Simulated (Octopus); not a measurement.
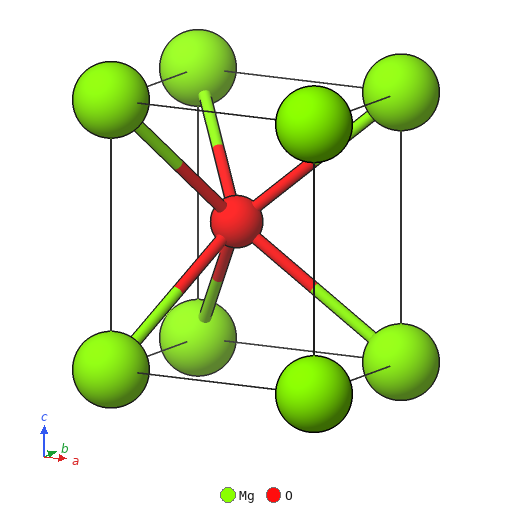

System: MgO, space group P-6m2 (No. 187). The picture shows the conventional cell.

Structure:
```
CELL_PARAMETERS angstrom
2.93802 0.00000 0.00000
-1.46901 2.54440 0.00000
0.00000 0.00000 2.67968
ATOMIC_POSITIONS crystal
Mg 0.00000 0.00000 0.00000
O 0.33333 0.66667 0.50000
```

Method: DFT on a real-space grid with pseudopotentials, no spin polarisation; energies at scaled volumes of the given cell, shape and fractions fixed, counted from the fit's minimum, third-order Birch-Murnaghan fit (Octopus 16.4). Level: PBEsol.

- k mesh: 10×10×10
- occupations: Fermi–Dirac
- smearing width: 0.05 eV
- potentials: pseudodojo_pbesol
- program settings: grid points 24,24,22

What does the calculation give for the energy against volume? The volume takes the values 9.41, 9.62, 9.82, 10.02, 10.22, 10.42, 10.62 Å³/atom.

A third-order Birch–Murnaghan fit gives V0 = 9.65 Å³/atom, B0 = 116 GPa. The energy is 2.01 meV/atom at volume 9.41 Å³/atom and 30.85 meV/atom at 10.62 Å³/atom; the lowest computed point is at volume 9.62 Å³/atom (0.45 meV/atom).

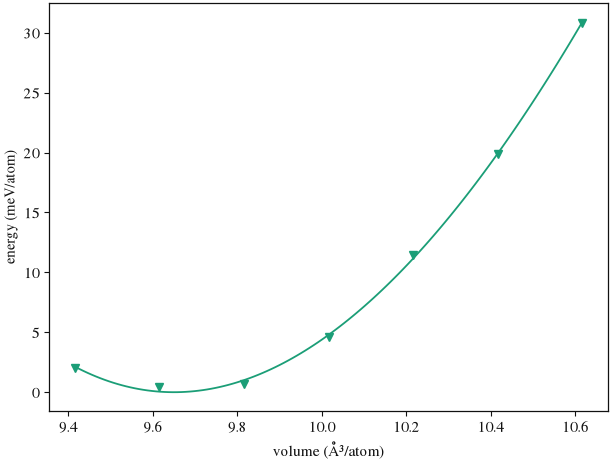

Caveats: the atomic fractions, and in a volume scan the shape, are frozen while scaling, which makes layered, chain and framework solids too stiff.

Time and hardware: 8 timed runs behind this (PBEsol equation of state; inputs of 2 atoms) needed 3.4 to 25 min of wall time each (median 3.6 min), on one thread of Intel Xeon Platinum 8488C (Sapphire Rapids). The hosts were shared with other jobs, which can slow a run.
